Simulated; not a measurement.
The structure in question:

```
CELL_PARAMETERS angstrom
6.19100 0.00000 0.00000
0.00000 6.19100 0.00000
0.00000 0.00000 6.19100
ATOMIC_POSITIONS crystal
Eu 0.00000 0.00000 0.00000
Se 0.50000 0.00000 0.00000
Eu 0.00000 0.50000 0.50000
Se 0.50000 0.50000 0.50000
Eu 0.50000 0.00000 0.50000
Se 0.00000 0.00000 0.50000
Eu 0.50000 0.50000 0.00000
Se 0.00000 0.50000 0.00000
```

**Work out the structure from the coordinates.**

It has the composition EuSe. It takes space group Fm-3m (No. 225) on a face-centred cubic lattice. This arrangement goes by the name rock salt (NaCl type). In the cell are 4 Eu, 4 Se, which makes 4 formula units. Eu is surrounded by six Se in an octahedral arrangement at 3.10 Å. Each Se atom is coordinated by six Eu in an octahedral arrangement at 3.10 Å. The bonds build a three-dimensional framework.

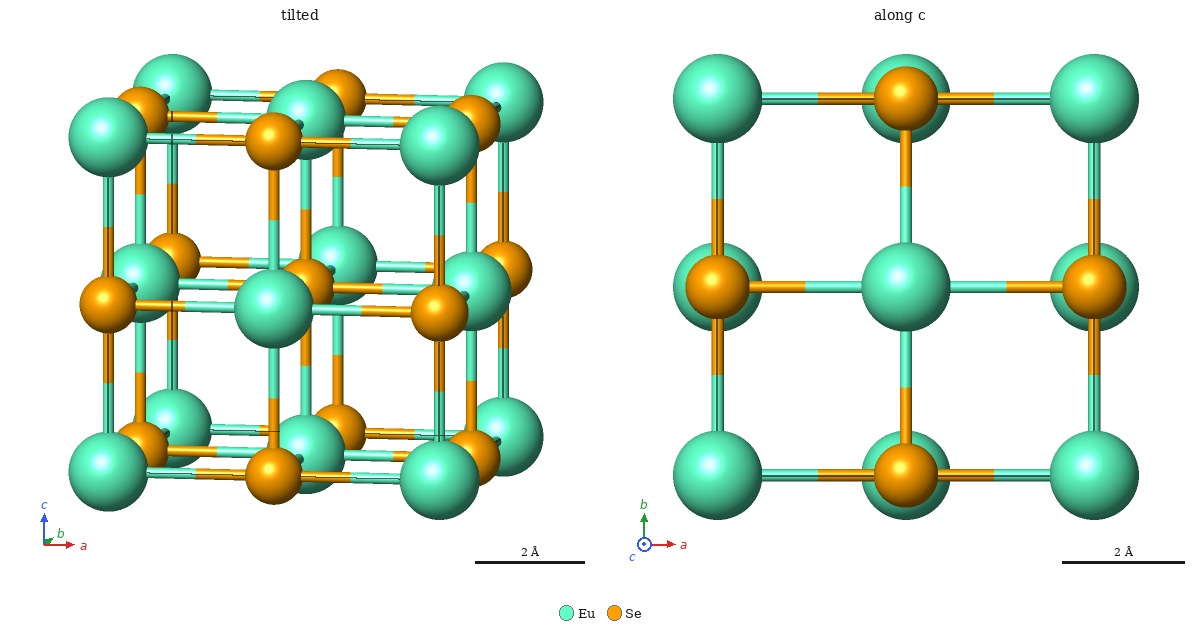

A ball-and-stick rendering, viewed slightly off an axis and along the c axis. The parallelepiped is the conventional unit cell. Colours: europium green, selenium orange.

The cell started as a structure as deposited in the Crystallography Open Database. Earlier steps of the study, as a rule a relaxation of our own, may have changed the cell and positions, so they can lie some per cent off the listed ones. The program was used for an electronic-structure calculation on it.

Run time: the run behind this (2 atoms in its input) took 1.8 min on 2 threads of Intel Xeon at 2.6 GHz (Ice Lake), with a peak memory of 1.1 GiB. The command was `dft run input.yaml --threads 2 --pin off --max-ram 5120MiB --backend cpu --events-out ev --progress --plain --runs-dir out`. The host was shared, and the program was a development build.
